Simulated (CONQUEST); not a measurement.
## CaO: 7 runs along one coordinate

System: CaO (4 atoms in the cell).
Method: Kohn-Sham DFT of a periodic cell, PBEsol, PseudoDojo NC PBEsol, no spin polarisation (CONQUEST 1.3).

The 7 runs differ only in the geometry, by an even scaling of the cell at fixed fractional positions. The structure derives from a Materials Project entry.

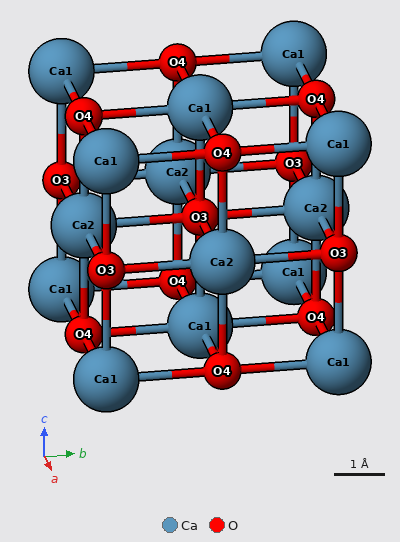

Figure 1. The structure of run 4 (ball-and-stick view of the cell 2 times as large as that of the calculation, set on its symmetry axes, seen at an oblique angle; atoms are numbered from 1 in the order of the input). An atom can appear more than once, as a periodic image.

### Input of run 4
```
IO.Title CaO
IO.Coordinates coords.dat
IO.FractionalAtomicCoords T
IO.Iprint 2
IO.Iprint_init 1
General.NumberOfSpecies 2
General.PseudopotentialType hamann
AtomMove.TypeOfRun static
AtomMove.FullStress T
Grid.PointsAlongX 36
Grid.PointsAlongY 36
Grid.PointsAlongZ 60
DM.SolutionMethod diagon
Diag.MPMesh T
Diag.GammaCentred T
Diag.MPMeshX 8
Diag.MPMeshY 8
Diag.MPMeshZ 6
Diag.kT 0.00183747
minE.SCTolerance 1e-6
SC.MaxIters 100
IO.AtomChargeOutput T
%block ChemicalSpeciesLabel
1 40.080 Ca
2 16.000 O
%endblock
```

Command:
```bash
OMP_NUM_THREADS=1 Conquest
```

Lattice vectors (Å) and fractional positions of run 4:
```
   3.399141    0.000000    0.000000
   0.000000    3.399141    0.000000
   0.000000    0.000000    4.807111
Ca  0.000000  0.000000  0.000000
Ca  0.500000  0.500000  0.500000
O   0.000000  0.000000  0.500000
O   0.500000  0.500000  0.000000
```

Run 6 has the same physical settings and fractional positions; its lattice vectors (Å) are:
```
   3.443872    0.000000    0.000000
   0.000000    3.443872    0.000000
   0.000000    0.000000    4.870370
```

### Results, with one run withheld

| run | volume per atom (Å³) | free energy per atom, from the lowest run given (meV) | pressure (GPa) | gap on the mesh (eV) |
| --- | --- | --- | --- | --- |
| 1 | 13.052 | 8.36 | 5.02 | 3.52 |
| 2 | 13.330 | 1.96 | 2.54 | 3.53 |
| 3 | 13.608 | 0.00 | −0.21 | 3.54 |
| 4 | 13.886 | 2.13 | −2.51 | 3.55 |
| 5 | 14.163 | 7.99 | −4.37 | 3.55 |
| 6 | 14.441 | ? | ? | ? |
| 7 | 14.719 | 28.51 | −7.46 | 3.56 |

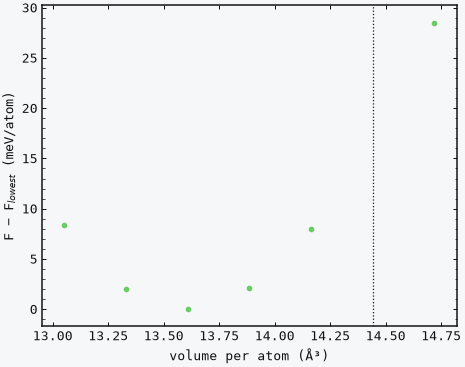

Figure 2. Free energy per atom of the runs given; the dotted line marks run 6.

What should run 6 give?

A cubic polynomial in V^(−2/3) (the Birch–Murnaghan form), fitted to the 6 runs given, misses them by at most 0.07 meV per atom. With x = V^(−2/3) − 0.17402 Å⁻², it reads F = 0.8771 − 1102.8 x + 3.5072e+05 x² + 1.1363e+06 x³ (meV per atom). At run 6 it gives 16.83 meV per atom, and the run itself gives 16.90. The slope of the fit gives a pressure −dF/dV of −5.97 GPa there, and the run prints −5.87 GPa. The two needn't agree exactly: the fit is approximate, and the printed stress is taken on a finite basis. The fit has its minimum at 13.592 Å³ per atom, where V d²F/dV² gives 115 GPa: the bulk modulus at this level, since symmetry fixes the shape and the positions. The gap on the mesh goes, without turning, from 3.52 eV in run 1 to 3.56 eV in run 7; run 6 has 3.56 eV. These are gaps of this functional on this mesh, which can miss the band edges; they aren't the measured gap.

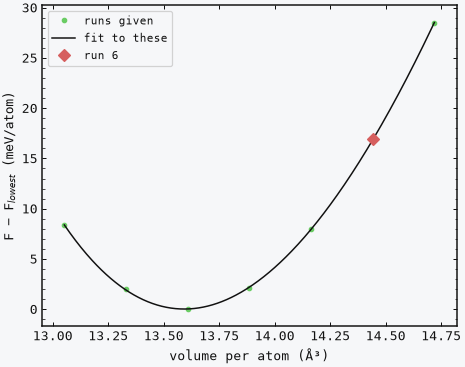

Figure 3. The fit and the withheld run.

### Some lines of the output (run 6)
```
[...]
      Using Fermi-Dirac smearing
          DFT Total Energy                 :      -110.332693997872951 Ha
          DFT Total Energy                 :      -110.375432610340781 Ha
          DFT Total Energy                 :      -110.516691681989698 Ha
          DFT Total Energy                 :      -110.514728568648650 Ha
          DFT Total Energy                 :      -110.516785746609827 Ha
          DFT Total Energy                 :      -110.516825975934211 Ha
          DFT Total Energy                 :      -110.516827919727859 Ha
          DFT Total Energy                 :      -110.516828159079182 Ha
      |* DFT total energy        =      -110.516828159079182 Ha
    force: Average pressure:     -5.87428651 GPa
```

Notes: With a small basis of atomic orbitals these values can differ much from converged plane-wave results.

Cost: 7 timed runs behind this (PBEsol equation of state) needed 2.3 to 2.5 min of wall time each (median 2.4 min), on one thread of Intel Xeon 6975P-C (Granite Rapids). The hosts were shared, so the times are rough.
